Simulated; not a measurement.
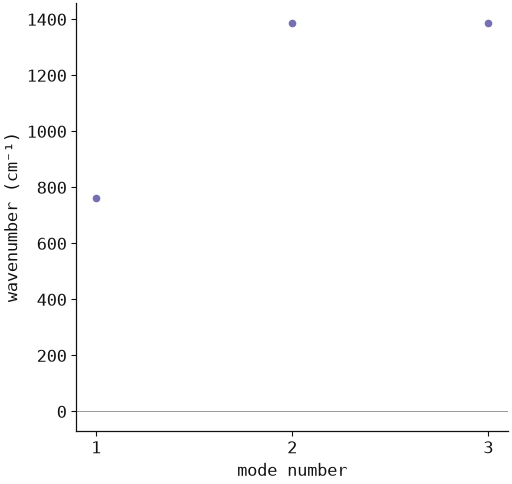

The plot gives the computed zone-centre optical phonon frequencies (the three acoustic modes are left out).

How it was computed, with an electronic-structure code: harmonic phonon frequencies at the zone centre with atoms at rest in the given cell, without the long-range term of polar modes, the three translations left out, imaginary frequencies are negative; plane waves with PAW datasets, Γ-centred k mesh. Level: LDA, no spin polarisation.

Q: For which of these solids was it computed?
A. CaF₂, Fm-3m (No. 225), 12.3 Å³/atom
B. BN, Fmm2 (No. 42), 8.8 Å³/atom
C. Cu, P6_3/mmc (No. 194), 10.7 Å³/atom

A: B, BN: modes from 762.9 to 1387.5 cm⁻¹. The others give: Cu, modes from 118.5 to 284.1 cm⁻¹; CaF₂, modes from 292.0 to 350.2 cm⁻¹.

For Cu, limits of the calculation: metal sensitive to the k mesh.

Run times: 3 timed runs behind this (LDA phonon) took 21 to 48 s of wall time each, on one thread of AMD EPYC 9R45 (Zen 5) or Intel Xeon Platinum 8375C (Ice Lake). The hosts were shared, so the times are rough. The program was a development build.
